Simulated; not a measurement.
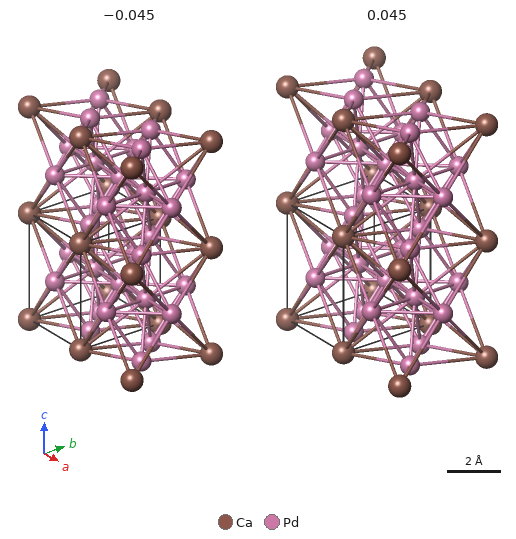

Solid CaPd₅ (set up in P6/mmm), under equal strain along all axes (cell held, atoms fixed by symmetry), with energies (extrapolated to zero smearing) counted from the relaxed crystal, which is the row at zero. The picture shows the first and the last member. The picture is a ball-and-stick view of the cell of the calculation, repeated 2 × 1 × 2 with one cell outlined, seen slightly off an axis.

Computed with an electronic-structure code: DFT PBEsol, scalar-relativistic, plane waves, PAW. Settings: plane-wave cutoff 420 eV; k-point mesh 12 × 12 × 8; occupations gaussian; smearing width 0.1 eV; no spin polarisation.

```tsv
strain	energy (meV/atom)	a (Å)	c (Å)
−0.045	165.76	5.023	4.184
−0.03	68.90	5.102	4.250
−0.015	16.05	5.181	4.315
0.0	0.00	5.260	4.381
0.015	14.55	5.339	4.447
0.03	?	?	?
0.045	115.00	5.497	4.578
```

> One row is withheld. What does the calculation give there?

A parabola through three neighbouring rows (0.0, 0.015, 0.045) gives, with Lagrange weights, (−0.3333)(0.00) + (1.0000)(14.55) + (0.3333)(115.00) = 52.88 meV/atom. The calculation gives 54.40 meV/atom (a = 5.418 Å, c = 4.512 Å). The estimate is 1.52 meV/atom too low. From the first member to the last: Ca–Pd 3.269 → 3.577 Å, Ca–Pd 2.900 → 3.174 Å, Pd–Pd 2.545 → 2.785 Å.

The whole series:

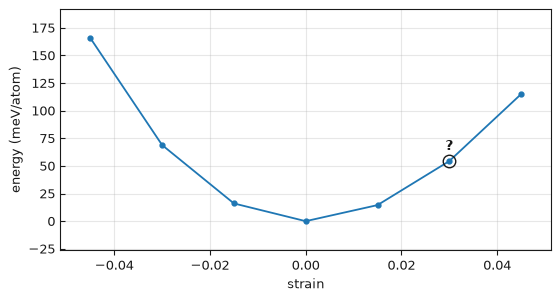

Whether another phase lies lower wasn't checked.

Time and hardware: 7 of the runs behind this (PBEsol single point; inputs of 6 atoms) took 27 to 43 s of wall time each (median 29 s), on one thread of Arm Neoverse V1 or Arm Neoverse V2. Launch command: `dft run input.yaml --threads 1 --pin off --max-ram 2560MiB --backend cpu --events-out ev --progress --plain --runs-dir out`. The hosts were shared, and the program was a development build.
